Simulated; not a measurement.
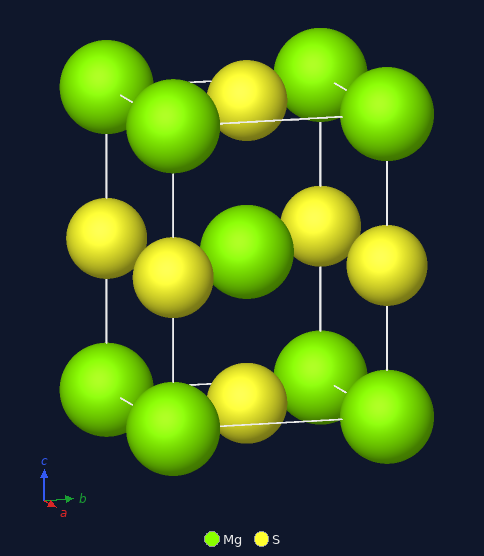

The figure gives a spheres-only picture of the atoms, viewed slightly off an axis. Lines trace the edges of the conventional unit cell.

MgS, space group I4/mmm (No. 139), a = 3.679 Å, b = 3.679 Å, c = 5.058 Å, α = 90.00°, β = 90.00°, γ = 90.00°. Origin of the cell: a structure based on an entry of the Crystallography Open Database. The cell was then strained or its atoms displaced on purpose. It was run through an electronic-structure code as a DFT input.

This one geometry was computed with an electronic-structure code (DFT, plane waves, PAW) at three levels of theory: r2SCAN, PBE and HSE06. It was relaxed with r2SCAN and then strained.

Q: Which level gives the highest pressure at this volume, and what does that say about its equilibrium volume?

A: Highest: PBE (3.7 GPa), which points to the largest equilibrium volume. Lowest, with the smallest volume: r2SCAN (2.5 GPa) and HSE06 (2.1 GPa). Levels within 0.5 GPa of each other can't be told apart.

Q: How does the band gap change with the level of theory?

A: PBE: a gap of 2.72 eV, indirect; r2SCAN: a gap of 3.38 eV, indirect; HSE06: a gap of 3.73 eV, indirect.

Q: Collect the results in a table.

A:
| level | cutoff (eV) | k-mesh of the run's cell | gap (eV) | pressure (GPa) |
| --- | --- | --- | --- | --- |
| r2SCAN | 500 | 8×8×8 | 3.38 | 2.5 |
| PBE | 420 | 8×8×8 | 2.72 | 3.7 |
| HSE06 | 420 | 6×6×6 | 3.73 | 2.1 |

Gaps are taken on the k-mesh, the band path or extra points of each run.

Wall times with 2 atoms in the input: PBE single point, 0.27 s; r2SCAN single point, 0.51 s; HSE06 single point, 6.4 s. They ran on 4 threads of AMD EPYC 9R45 (Zen 5). Launch command: `dft run input.yaml --threads 4 --pin off --max-ram 5529MiB --backend cpu --events-out ev --progress --plain --runs-dir out`. The times give a sense of scale, and aren't a controlled comparison. The hosts were shared, so the times are rough. The program was a development build.
